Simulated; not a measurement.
System: KF, space group Fm-3m (No. 225).

Starting cell:
```xyz
2
Lattice="0.0000 2.6544 2.6544 2.6544 0.0000 2.6544 2.6544 2.6544 0.0000" Properties=species:S:1:pos:R:3 pbc="T T T"
K     0.0000    0.0000    0.0000
F     2.6544    2.6544    2.6544
```

Method: periodic Kohn-Sham DFT of a crystal at fixed atoms, scaled to the stated factor times the given cell; pressure positive in compression. Level: r2SCAN.

method all-electron LAPW; relativity scalar; k mesh 9×9×9; occupations Fermi–Dirac; smearing width 0.02 eV; basis error target 0.25 (meV/atom); nucleus Gaussian.

V(given) is 18.70 Å³/atom.

Predict the pressure against V/V(given). The V/V(given) takes the values 0.96, 0.98, 1.00, 1.02, 1.04.

The pressure falls from 1.807 GPa at V/V(given) 0.96 to −1.113 GPa at 1.04, and changes sign near 1.01. The volume at zero pressure from a fit of the pressures is 18.8 Å³/atom. The bulk modulus from that fit is 35.4 GPa.

```json
{"V/V(given)": "0.96", "pressure (GPa)": "1.807"}
{"V/V(given)": "0.98", "pressure (GPa)": "0.943"}
{"V/V(given)": "1.00", "pressure (GPa)": "0.176"}
{"V/V(given)": "1.02", "pressure (GPa)": "-0.506"}
{"V/V(given)": "1.04", "pressure (GPa)": "-1.113"}
```

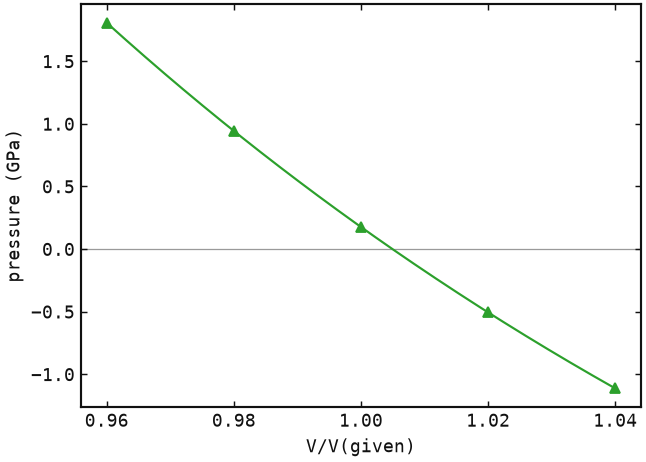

Cost: 5 timed runs behind this (inputs of 2 atoms) took 9.3 to 12 s of wall time each (median 9.6 s), on one thread (processor not recorded). The program was a development build.
